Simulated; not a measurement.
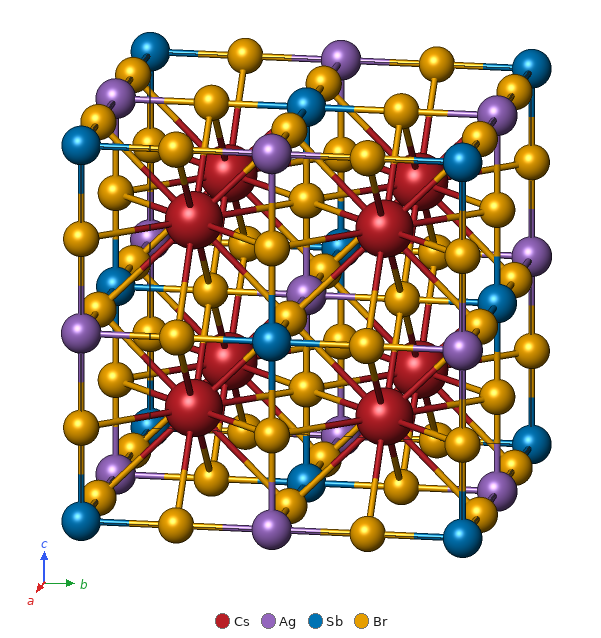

An orthographic ball-and-stick view of the structure, slightly off an axis. The lines enclose the conventional unit cell; boundary atoms appear with their images.

Cs$_{2}$AgSbBr$_{6}$, double perovskite (elpasolite, K₂NaAlF₆ type), space group Fm-3m (No. 225), a = 11.378 Å, b = 11.378 Å, c = 11.378 Å, α = 90.00°, β = 90.00°, γ = 90.00°. The structure was taken from a structure listed in the Materials Project. Earlier steps of the study may have refined or changed the cell and positions. It went into a calculation with the program.

This one geometry was computed with an electronic-structure code (DFT, plane waves, PAW) at four levels of theory: r2SCAN, PBE with spin-orbit coupling, LDA and PBE.

### Which level gives the highest pressure at this volume, and what does that say about its equilibrium volume?

Highest: PBE with spin-orbit coupling (0.0 GPa) and PBE (0.0 GPa), which points to the largest equilibrium volume. Lowest, with the smallest volume: LDA (-3.0 GPa). Levels within 0.5 GPa of each other can't be told apart.

### How does the band gap change with the level of theory?

LDA: a gap of 0.76 eV, indirect; PBE with spin-orbit coupling: a gap of 0.85 eV, indirect; PBE: a gap of 0.89 eV, indirect; r2SCAN: a gap of 1.20 eV, indirect.

### Collect the results in a table.

| level | cutoff (eV) | k-mesh of the run's cell | gap (eV) | pressure (GPa) |
| --- | --- | --- | --- | --- |
| r2SCAN | 500 | 4×4×4 | 1.20 | -0.9 |
| PBE with spin-orbit coupling | 420 | 4×4×4 | 0.85 | 0.0 |
| LDA | 420 | 4×4×4 | 0.76 | -3.0 |
| PBE | 420 | 4×4×4 | 0.89 | 0.0 |

Gaps are taken on the k-mesh or band path of each run.

Wall-clock times with 10 atoms in the input: LDA single point, 2.6 min; PBE single point, 2.8 min; r2SCAN single point, 3.8 min; PBE single point with spin-orbit coupling, 9 min. They ran on 2 threads of Intel Xeon at 2.5 GHz (Skylake/Cascade Lake). Launch command: `dft run input.yaml --threads 2 --pin off --max-ram 5120MiB --backend cpu --events-out ev --progress --plain --runs-dir out`. This isn't a like-for-like benchmark. The hosts were shared, so the times are rough. The program was a development build.
